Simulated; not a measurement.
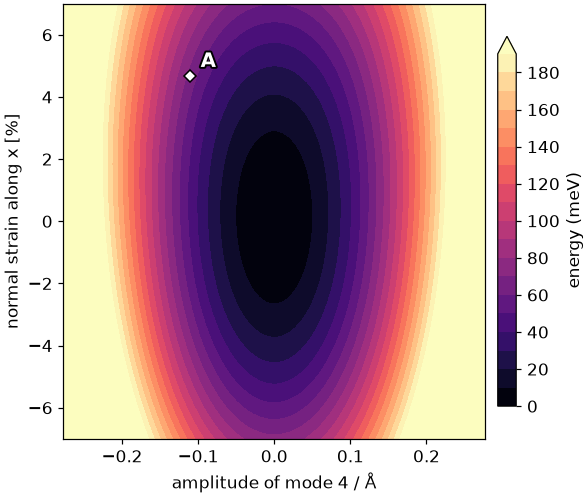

TiPd (Pm-3m, No. 221; 2 atoms in the cell). The energy is mapped over a normal mode and a strain (zone-centre modes of the 2-atom cell of this scan) (x, y and z along the cube axes). First axis: amplitude of mode 4 (175 cm⁻¹), largest displacement in the unstrained cell. Second axis: normal strain along x. Nothing is relaxed (the pattern is fixed in fractional coordinates). The scan uses an 11 × 7 grid; 42 points were computed and 35 follow by symmetry. Points are written as (first, second). Energies: meV per cell, counted from the lowest grid point. These are results of an electronic-structure code, DFT PBEsol, scalar-relativistic, plane waves, PAW, not measurements. Settings: cutoff 520 eV, k-mesh 14×14×14, gaussian smearing 0.15 eV, no spin polarisation.

The picture shows filled contours, one colour for all values above the top of the scale, the point A. Between grid points the surface is interpolated.

> Is A at rest? If not, where is it pushed?

A, at (−0.111 Å, 4.67 %), is not a stationary point. The computed force is 740 meV for each Å towards larger values of the first coordinate and 9.6 meV for each 1 % towards smaller values of normal strain along x.

Time and hardware: the run behind this (2 atoms in its input) took 9.1 min on one thread of Arm Neoverse V2. Command: `dft run input.yaml --threads 1 --pin off --max-ram 2048MiB --backend cpu --events-out ev --progress --plain --runs-dir out`. The host was shared with other jobs. The program was a development build.
